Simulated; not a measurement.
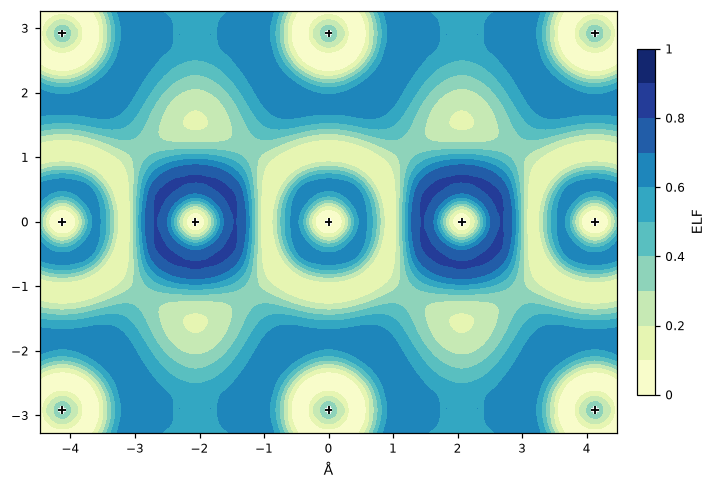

The electron localisation function on a plane through atoms (crosses mark nuclei in the plane).

Theory: DFT PBE, scalar-relativistic, plane waves, PAW.

Candidates:
A. TaN, a = 2.95 Å, b = 2.95 Å, c = 2.90 Å, α = 90.00°, β = 90.00°, γ = 120.00°. Space group P-6m2.
B. Ti₃AlN, a = 4.13 Å, b = 4.13 Å, c = 4.13 Å, α = 90.00°, β = 90.00°, γ = 90.00°. Space group Pm-3m; a structure from a database of computed crystals, not necessarily the ambient phase; computed without spin polarisation.
C. BiTe, a = 6.50 Å, b = 6.50 Å, c = 6.50 Å, α = 90.00°, β = 90.00°, γ = 90.00°. Space group Fm-3m; computed without spin polarisation.

Which system is this?

Answer. Candidate B: Ti₃AlN on the (011̄) plane of the conventional cell, which holds Ti, Al and N. Ti–N (2.06 Å): the ELF peaks at about 0.80 in the valence shell of N, 0.6 Å from its nucleus, and is about 0.15 at the midpoint; no shared electron pair shows on this line. Ti–Al (2.92 Å): the ELF is about 0.40 at the midpoint.

Cost: 3 timed runs behind this (PBE cell relaxation; inputs of 2 to 5 atoms) needed 4.2 to 14 s of wall time each, on 1 to 2 threads of AMD EPYC 9R45 (Zen 5) or Intel Xeon 6975P-C (Granite Rapids). The hosts were shared, and the program was a development build.
